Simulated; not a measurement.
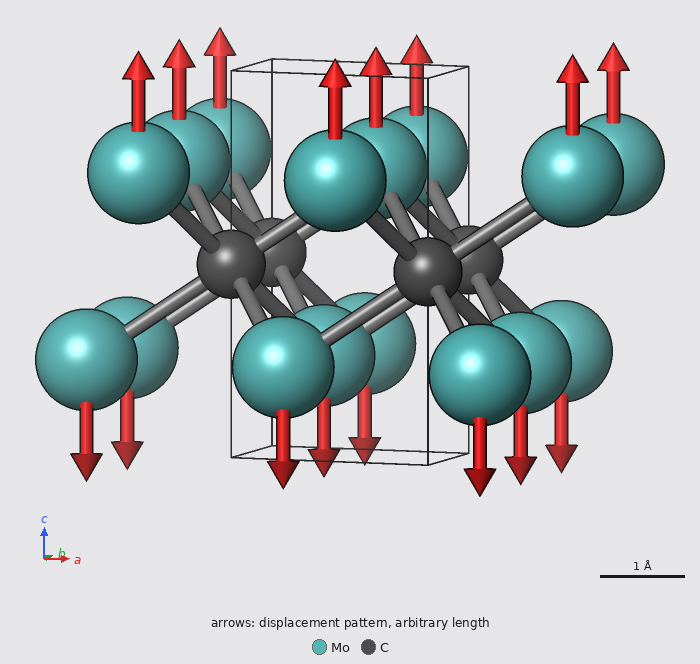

One vibrational mode of crystalline Mo₂C at the zone centre. The red arrows are the displacements of the atoms (eigenvector over the root of the mass), of arbitrary overall length and sign. Style: ball-and-stick. Shown: the cell of the calculation, from a free direction.

The calculation used DFT PBE, scalar-relativistic, plane waves, PAW.

The input:
```yaml
crystal:
  lattice:
    - [3.0593768153, 0.0, 0.0]
    - [-1.5296884076, 2.6494980418, 0.0]
    - [0.0, 0.0, 4.6650856716]
  atoms:
    - { symbol: Mo, position: [0.3333333333, 0.6666666667, 0.2500644127] }
    - { symbol: Mo, position: [0.6666666667, 0.3333333333, 0.7499355873] }
    - { symbol: C, position: [0.0, 0.0, 0.5] }
basis:
  ecutwfc: 420
kpoints:
  mp_grid: { grid: [18, 18, 10] }
hamiltonian:
  xc: pbe
scf:
  occupations: { method: fermi_dirac, width: 0.15 }
output:
  eigenvalues: true
phonons:
  method: dfpt
  eigenvectors: true
```

Command:
```bash
dft run input.yaml --threads 1 --pin off --max-ram 2560MiB --backend cpu --events-out ev --progress --plain --runs-dir out
```

The frequencies depend somewhat on the k-mesh and the smearing.

**What mode is this, and where does it lie in the spectrum?**

This is the A₁g mode at 35.2 meV, optical level 2 of 4, counted from below, Raman-active by symmetry. The C atoms stay at rest; all motion is along c; atoms of one kind move against one another, with no net shift of their sublattice.

Limits of the set-up: without a dispersion correction the spacing of layers or molecules that only dispersion holds together is unreliable.

Run time: the PBE phonon run behind this took 7.3 min on one thread of Intel Xeon Platinum 8259CL (Skylake/Cascade Lake), with a peak memory of 1.8 GiB. The host was shared, so the time is rough. The program was a development build.
